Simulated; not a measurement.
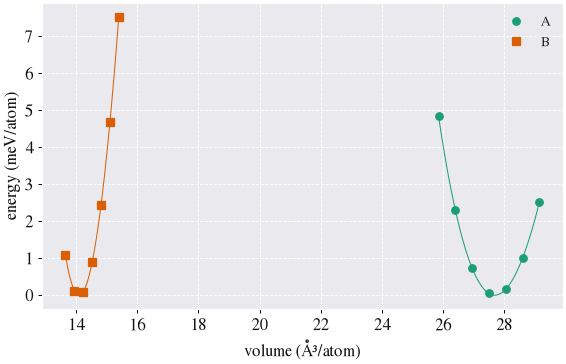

The figure compares two calculations of the energy against volume, each curve from its own zero. The first is for RbH, space group Fm-3m (No. 225).

The cell holds 2 atoms.

Method: plane-wave DFT, no spin polarisation; energies at scaled volumes of the given cell, shape and fractions fixed, counted from the fit's minimum, third-order Birch-Murnaghan fit. Level: PBE.

```tsv
setting	value
k mesh	8×8×8
occupations	Fermi–Dirac
smearing width	0.05 eV
potentials	built-in PAW
wave cutoff	420 eV
density cutoff	1680 eV
```

In the second, Rb is replaced by Na on all its sites, which gives NaH in the same structure. The second calculation uses k mesh 9×9×9.

> Which of A and B is the second calculation, and what did the change do?

B. The equilibrium volume falls from 27.69 to 14.10 Å³/atom (−49 %) and the bulk modulus rises from 11.4 to 23.2 GPa (+104 %).

V0 and the bulk modulus come from third-order Birch–Murnaghan fits.

Of two timed runs behind this (PBE equation of state; inputs of 2 atoms), the shorter needed 3.5 s of wall time and the longer 4.9 s, on 2 threads of Arm Neoverse V1. The hosts were shared, and the program was a development build.
